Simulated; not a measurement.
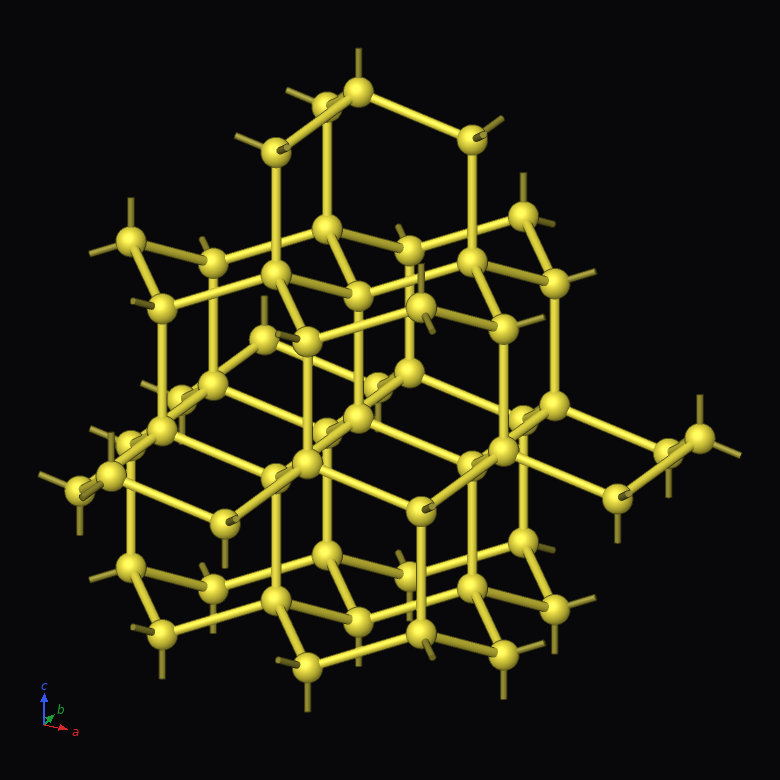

The picture shows a finite piece of the underlying net of a crystal structure, nodes on the atoms' positions. Nodes are coloured by topological kind. Edges to nodes outside the piece are drawn as stubs.

Describe the net.

A uninodal 4-connected, three-periodic net. It is the lon net, known from lonsdaleite, wurtzite and tridymite.

Give point symbol and coordination sequence.

6^6, sequence 4, 12, 25, 44.

Where the net comes from. InSb (space group P6_3mc, No. 186). Coordinates: the geometry relaxed with the program, DFT PBE, scalar-relativistic, plane waves, PAW; the starting structure was generated, so it need not be a known form of this composition. Bonds are taken as In–Sb below 3.2 Å; no other contact counts. Atoms with one bond or none are removed and atoms with two bonds are replaced by edges, until no such atom is left. In and Sb are 4-connected nodes.

The PBE cell relaxation behind this (4 atoms in its input) took 2.6 min of wall time on one thread of Arm Neoverse V1, with a peak memory of 0.56 GiB. The host was shared, so the time is rough. The program was a development build.
